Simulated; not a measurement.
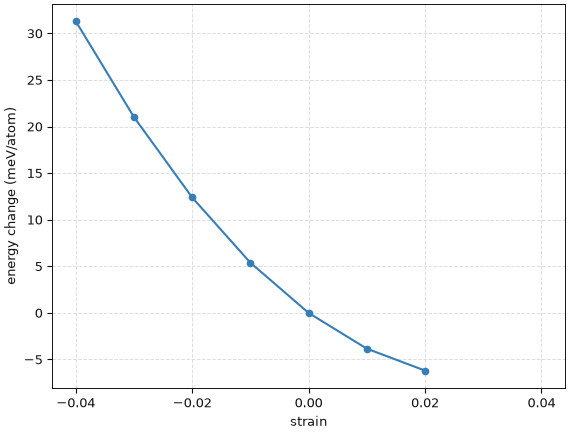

The plot gives the computed energy change against strain for Ti, space group Fm-3m (No. 225).

The given structure:
```
CELL_PARAMETERS angstrom
0.00000 2.03000 2.03000
2.03000 0.00000 2.03000
2.03000 2.03000 0.00000
ATOMIC_POSITIONS crystal
Ti 0.00000 0.00000 0.00000
```

How it was computed, with an electronic-structure code: homogeneous strain of a crystal along one Voigt pattern with engineering shear, fractional coordinates fixed, by plane-wave density functional theory with PAW datasets, free energies less that of the undisturbed cell; scalar-relativistic. Level: r2SCAN, no spin polarisation.

```tsv
setting	value
wave cutoff	500 eV
k mesh	20×20×20
occupations	Gaussian
smearing width	0.15 eV
k shift	(0, 0, 0) (mesh steps)
start	as given
strain pattern	(0, 0, 1, 0, 0, 0) (xx yy zz yz xz xy with engineering shear)
```

The points at strain 0.030, 0.035 and 0.040 are left out of the plot. What values does the calculation give there?

```json
{"strain": "0.030", "energy change (meV/atom)": "-7.11"}
{"strain": "0.035", "energy change (meV/atom)": "-7.04"}
{"strain": "0.040", "energy change (meV/atom)": "-6.62"}
```

Note: reference crystal is not relaxed.

Run times: 10 of the runs behind this (r2SCAN single point) took 6 to 12 s of wall time each (median 11 s), on one thread of Arm Neoverse V2. Launch command: `dft run input.yaml --threads 1 --pin off --max-ram 2560MiB --backend cpu --events-out ev --progress --plain --runs-dir out`. The hosts were shared, so the times are rough. The program was a development build.
